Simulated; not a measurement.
Consider AlFe3.

Space group Fm-3m; the calculation finds a residual pressure of about −3 GPa at this fixed cell; spin-polarised. Net moment 5.9 μB in the 4-atom cell of the calculation; other magnetic orders weren't tried. The cell comes from a database of computed structures, not from a measurement.

Input file:

```
crystal:
  lattice:
    - [0.0, 2.8871421494, 2.8871421494]
    - [2.8871421494, 0.0, 2.8871421494]
    - [2.8871421494, 2.8871421494, 0.0]
  atoms:
    - { symbol: Al, position: [0.0, 0.0, 0.0] }
    - { symbol: Fe, position: [0.5, 0.5, 0.5], spin: 4.0 }
    - { symbol: Fe, position: [0.25, 0.25, 0.25], spin: 4.0 }
    - { symbol: Fe, position: [0.75, 0.75, 0.75], spin: 4.0 }
magnetization:
  spin_polarized: true
basis:
  ecutwfc: 420
  fft_grid_basis: typed
kpoints:
  mp_grid: { grid: [10, 10, 10] }
hamiltonian:
  xc: pbe
  pseudopotentials: { kind: paw }
scf:
  occupations: { method: gaussian, width: 0.05 }
output:
  forces: true
  stress: true
  eigenvalues: true
  bader: true
  write_density: true
  volumetric_format: npy
  populations: true
  elf: true
```

Launched as:

```sh
dft run input.yaml --threads 2 --pin off --max-ram 4096MiB --backend cpu --events-out ev --progress --plain --runs-dir out
```

The picture shows the conventional cell (a = 5.77 Å, b = 5.77 Å, c = 5.77 Å, α = 90.00°, β = 90.00°, γ = 90.00°).

All numbers below come from DFT PBE, scalar-relativistic, plane waves, PAW.

### How does the converged density differ from a superposition of free atoms?

Al–Fe (2.50 Å): Δρ is about zero at the midpoint. Fe–Fe (2.50 Å): Δρ is +0.03 e/Å³ at the midpoint. Over the whole cell, outside the masked cores, the largest gain lies at the edge of the masked core of Fe, and the largest loss lies there too, in other directions. In all about 0.12 e an atom is rearranged against the free atoms. Bader charges: Al +1.47 and Fe −0.71 to −0.05 e. Among metals such charges hang on how the charge between the atoms is shared out.

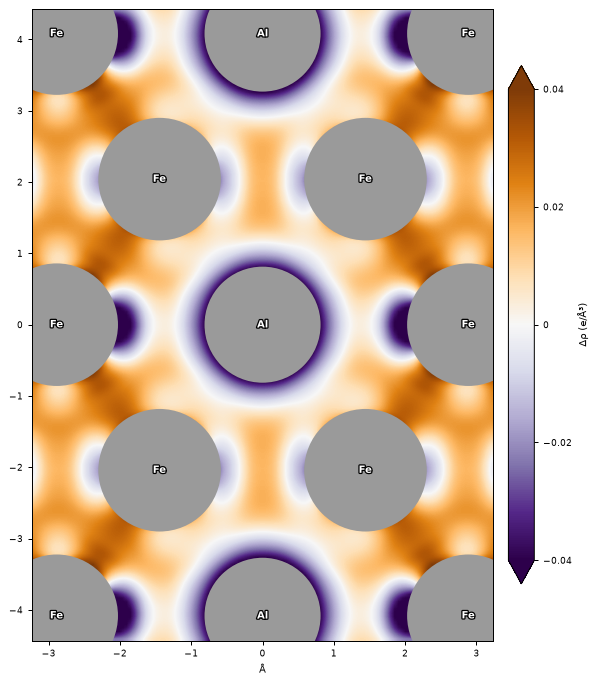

Computed deformation density: a map on the (011) plane of the conventional cell, with grey discs over the atomic cores.

Cores are masked to 0.8 Å (Al) and 0.9 Å (Fe).

In a PAW calculation such maps are meaningful between the atoms, not at the nuclei.

Cost of the run: 43 s on 2 threads of Arm Neoverse N1, on a shared host, peak memory 0.46 GiB.
